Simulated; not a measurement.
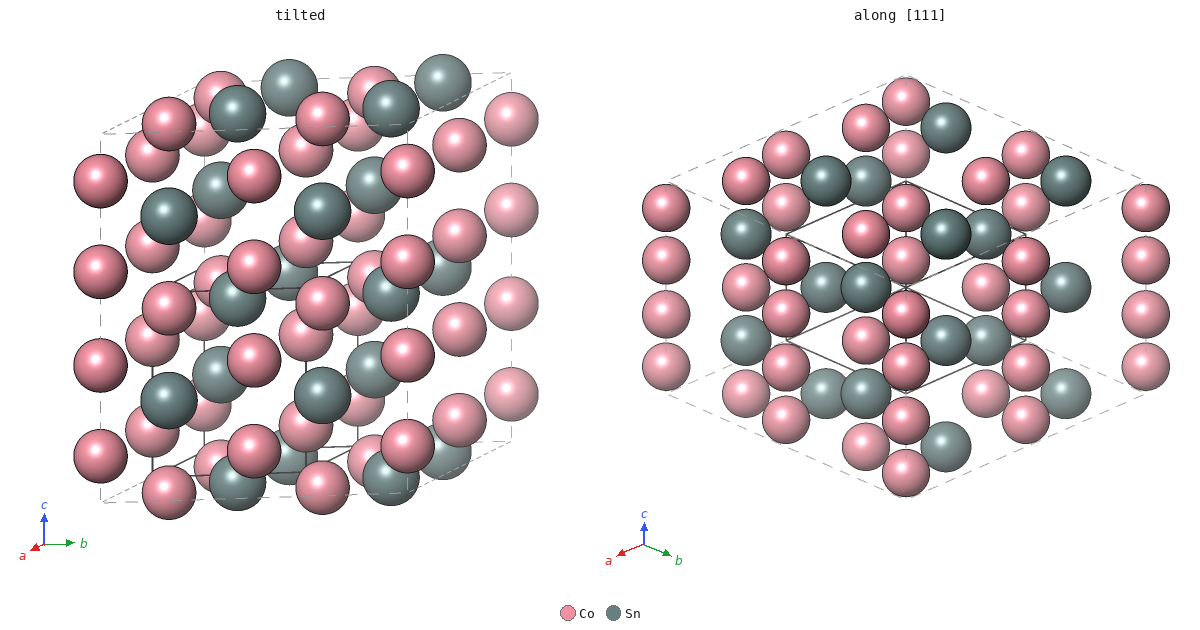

View slightly off an axis and along [111], drawn as a spheres-only model. The picture spans 2×2×2 cells, one conventional unit cell being drawn with solid lines. Cell: a = 4.166 Å, b = 4.166 Å, c = 4.994 Å, α = 90.00°, β = 90.00°, γ = 120.00°.

Summary of the structure:

- The solid is Co3Sn2.
- The atoms follow space group P-6m2 (No. 187); the Bravais lattice is primitive hexagonal.
- One cell contains 3 Co, 2 Sn, 5 atoms in all.

The cell started as a structure listed in the Materials Project. It is drawn as it came out of a relaxation with the program, DFT PBEsol, scalar-relativistic, plane waves, PAW.

Cost: the PBEsol cell relaxation behind this took 4.8 min of wall time on one thread of Intel Xeon at 2.5 GHz (Skylake/Cascade Lake). Shared host; development build.
